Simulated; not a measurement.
Ag$_{3}$Sb

Space group Pmm2; the calculation finds a residual pressure of about 6 GPa at this fixed cell.

```cif
data_structure
_symmetry_space_group_name_H-M 'P 1'
_symmetry_Int_Tables_number 1
_cell_length_a 2.9900
_cell_length_b 4.8200
_cell_length_c 5.2250
_cell_angle_alpha 90.000
_cell_angle_beta 90.000
_cell_angle_gamma 90.000
_cell_volume 75.30
loop_
_atom_site_label
_atom_site_type_symbol
_atom_site_fract_x
_atom_site_fract_y
_atom_site_fract_z
_atom_site_occupancy
Ag1 Ag 0.50000 0.00000 0.50000 1
Ag2 Ag 0.00000 0.50000 0.35000 1
Ag3 Ag 0.50000 0.50000 0.83000 1
Sb1 Sb 0.00000 0.00000 0.00000 1
```

Level of theory: DFT PBE, scalar-relativistic, plane waves, PAW.

**How does the converged density differ from a superposition of free atoms?**

Ag–Ag (2.92 Å): Δρ is +0.03 e/Å³ at the midpoint. Ag–Sb (2.97 Å): Δρ is +0.02 e/Å³ at the midpoint. Sb–Sb (2.99 Å): Δρ is +0.017 e/Å³ at the midpoint. Over the whole cell, outside the masked cores, the largest gain, 0.03 e/Å³, lies 1.7 Å from a silver nucleus, and the largest loss lies at the edge of the masked core of Ag. The rearranged charge, half the integral of |Δρ|, is about 0.18 e an atom. Bader charges: Ag −0.05 and Sb +0.15 e.

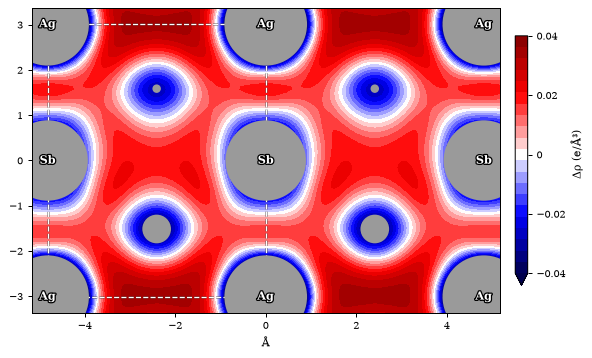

Computed deformation density: a map on the (101̄) plane of the conventional cell, with grey discs over the atomic cores.

Cores are masked to 0.9 Å (Ag) and 0.9 Å (Sb).

Core electrons are frozen (PAW), so the fields are smoothed inside the atomic spheres.

The run behind this (4 atoms in its input) needed 2.1 min on one thread of Arm Neoverse N1, with a peak memory of 0.6 GiB. Launch command: `dft run input.yaml --threads 1 --pin off --max-ram 2560MiB --backend cpu --events-out ev --progress --plain --runs-dir out`. The host was shared with other jobs. The program was a development build.
